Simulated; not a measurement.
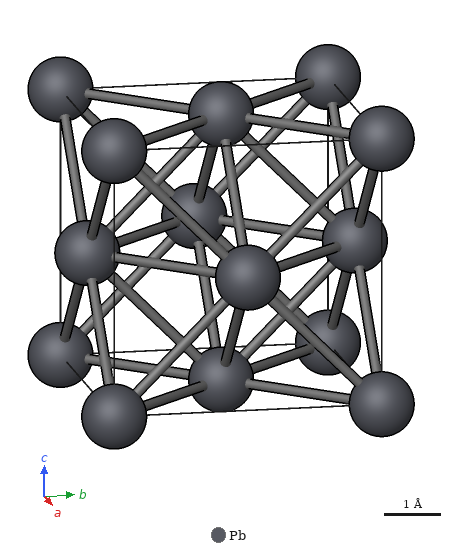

Reference structure: a symmetric starting cell of Pb. Style: ball-and-stick. Shown: the conventional cell (4 times the calculation's cell), slightly off an axis. Lengths and directions refer to the drawn axes.

The calculation used DFT PBEsol, scalar-relativistic, plane waves, PAW. Settings: plane-wave cutoff 420 eV; k-point mesh 12 × 12 × 12; occupations gaussian; smearing width 0.1 eV; no spin polarisation.

Change: The cell is strained by −3.2 % along a and +5.8 % across it (volume +8.4 %), the atoms keeping their fractional coordinates. No relaxation follows. The starting cell wasn't computed here and needn't be at equilibrium, so the pressure needn't be due to the change alone.

**Predict the response.**

The pressure is −3.2 GPa (not all of it need come from the change, since the unchanged cell can be under pressure at this level too). The principal stresses (compression positive) are −3.1 GPa along a and −3.3 GPa across it. All forces vanish by symmetry. Some distances before and after: Pb–Pb 3.493 → 3.542 to 3.695 Å. The space group (tolerance 0.01 Å) goes from Fm-3m (No. 225) to I4/mmm (No. 139).

Drawn alike, the variant:

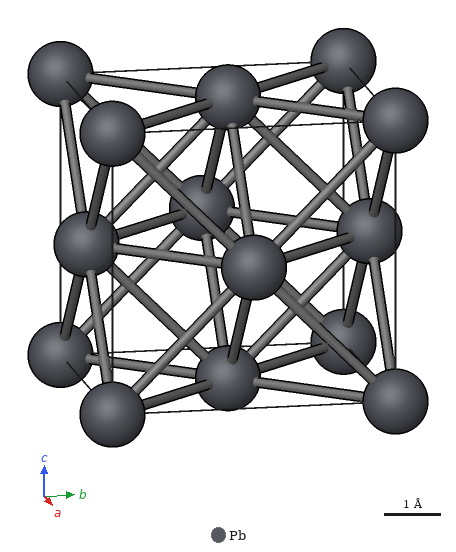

Timing: the PBEsol single point behind this took 4.6 s of wall time on one thread (processor not recorded). Launch command: `dft run input.yaml --threads 1 --pin off --max-ram 1331MiB --backend cpu --events-out ev --progress --plain --runs-dir out`. The program was a development build.
